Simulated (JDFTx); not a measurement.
# Energy of KI along an even scaling of the cell

System: KI (Fm-3m, 2 atoms in the cell).
Method: Kohn-Sham DFT of a periodic cell, PBEsol, PseudoDojo-SR-PBEsol-0.4.1-standard, no spin polarisation (JDFTx 1.7.0 (patched build)).

The 7 runs differ only in the geometry, by an even scaling of the cell at fixed fractional positions. The structure derives from an entry of the Crystallography Open Database.

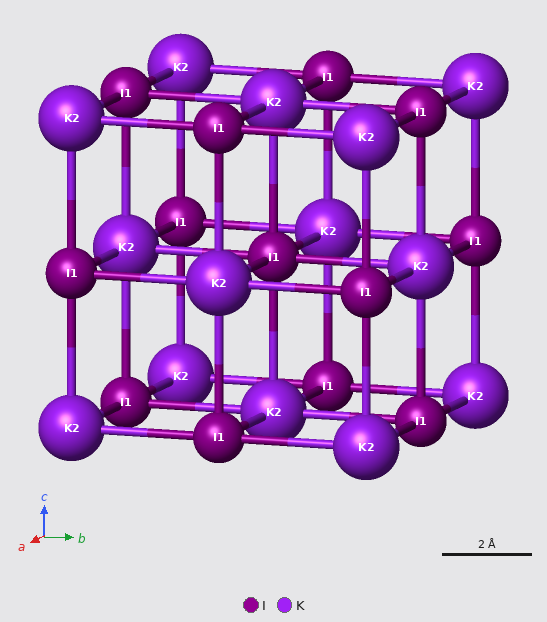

Figure 1. The structure of run 4 (ball-and-stick view of the cell 4 times as large as that of the calculation, set on its symmetry axes, seen slightly off an axis; atoms are numbered from 1 in the order of the input). An atom can appear more than once, as a periodic image.

**Input of run 4**
```
lattice \
    0.0000000000     6.6759772099     6.6759772099 \
    6.6759772099     0.0000000000     6.6759772099 \
    6.6759772099     6.6759772099     0.0000000000
coords-type Lattice
ion I      0.5000000000     0.5000000000     0.5000000000 1
ion K      0.0000000000     0.0000000000     0.0000000000 1

ion-species pseudo/I.upf
ion-species pseudo/K.upf
elec-cutoff 37 296
elec-ex-corr gga-PBEsol
kpoint-folding 7 7 7
elec-smearing Fermi 0.0018374661
elec-n-bands 14
electronic-SCF nIterations 100 energyDiffThreshold 1e-09
electronic-minimize nIterations 30 energyDiffThreshold 1e-7
forces-output-coords Cartesian

dump-name run.$VAR
dump End Ecomponents EigStats BandEigs Kpoints Forces Stress ElecDensity Dtot KEdensity
```

Command:
```bash
jdftx -c 1 -i KI.in -o KI.out
```

Lattice vectors (Å) and fractional positions of run 4:
```
   0.000000    3.532775    3.532775
   3.532775    0.000000    3.532775
   3.532775    3.532775    0.000000
I   0.500000  0.500000  0.500000
K   0.000000  0.000000  0.000000
```

Run 6 differs from it as follows:
```diff
-    0.0000000000     6.6759772099     6.6759772099 \
-    6.6759772099     0.0000000000     6.6759772099 \
-    6.6759772099     6.6759772099     0.0000000000
+    0.0000000000     6.7638290899     6.7638290899 \
+    6.7638290899     0.0000000000     6.7638290899 \
+    6.7638290899     6.7638290899     0.0000000000
```

**Results, with one run withheld**

| run | volume per atom (Å³) | free energy per atom, from the lowest run given (meV) | pressure (GPa) | gap on the mesh (eV) |
| --- | --- | --- | --- | --- |
| 1 | 41.445 | 2.20 | 0.48 | 3.95 |
| 2 | 42.327 | 0.35 | 0.19 | 3.90 |
| 3 | 43.209 | 0.00 | −0.07 | 3.86 |
| 4 | 44.091 | 0.99 | −0.29 | 3.82 |
| 5 | 44.973 | 3.16 | −0.50 | 3.77 |
| 6 | 45.854 | ? | ? | ? |
| 7 | 46.736 | 10.51 | −0.83 | 3.70 |

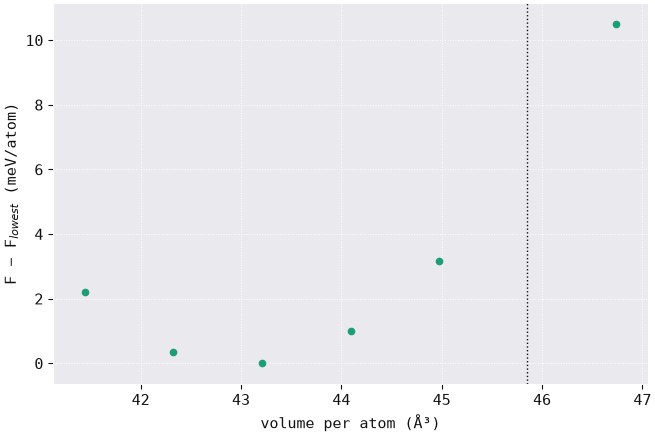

Figure 2. Free energy per atom of the runs given; the dotted line marks run 6.

Fit the runs given and predict run 6.

A cubic polynomial in V^(−2/3) (the Birch–Murnaghan form), fitted to the 6 runs given, misses them by under 0.01 meV per atom. With x = V^(−2/3) − 0.08055 Å⁻², it reads F = 0.45011 − 1038.8 x + 5.4407e+05 x² + 3.1392e+06 x³ (meV per atom). At run 6 it gives 6.37 meV per atom, and the run itself gives 6.37. The slope of the fit gives a pressure −dF/dV of −0.67 GPa there, and the run prints −0.67 GPa. The fit has its minimum at 42.982 Å³ per atom, where V d²F/dV² gives 12.2 GPa: the bulk modulus at this level, since symmetry fixes the shape and the positions. The gap on the mesh goes, without turning, from 3.95 eV in run 1 to 3.70 eV in run 7; run 6 has 3.74 eV. These are gaps of this functional on this mesh, which can miss the band edges; they aren't the measured gap.

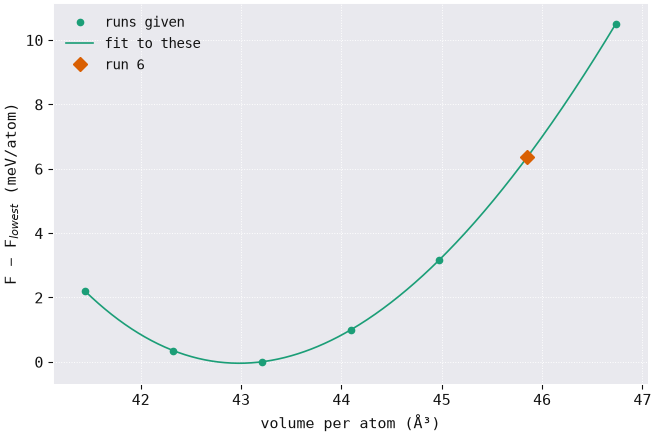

Figure 3. The fit and the withheld run.

**Some lines of the output (run 6)**
```
[...]
unit cell volume = 618.882
     Etot =      -40.1315483443949148
        F =      -40.1315483443949148
	HOMO-LUMO gap: +0.137268
	Optical gap  : +0.137268 at state 0 ( [ +0.000000 +0.000000 +0.000000 ] spin 0 )
```

Notes on the run: WARNING: large normalization error in atomic orbital 2s (integral: 0.981092).

Time and hardware: 7 timed runs behind this (PBEsol equation of state; inputs of 2 atoms) took 96 s to 2.6 min of wall time each (median 1.8 min), on one thread of Intel Xeon Platinum 8488C (Sapphire Rapids). The hosts were shared, so the times are rough.
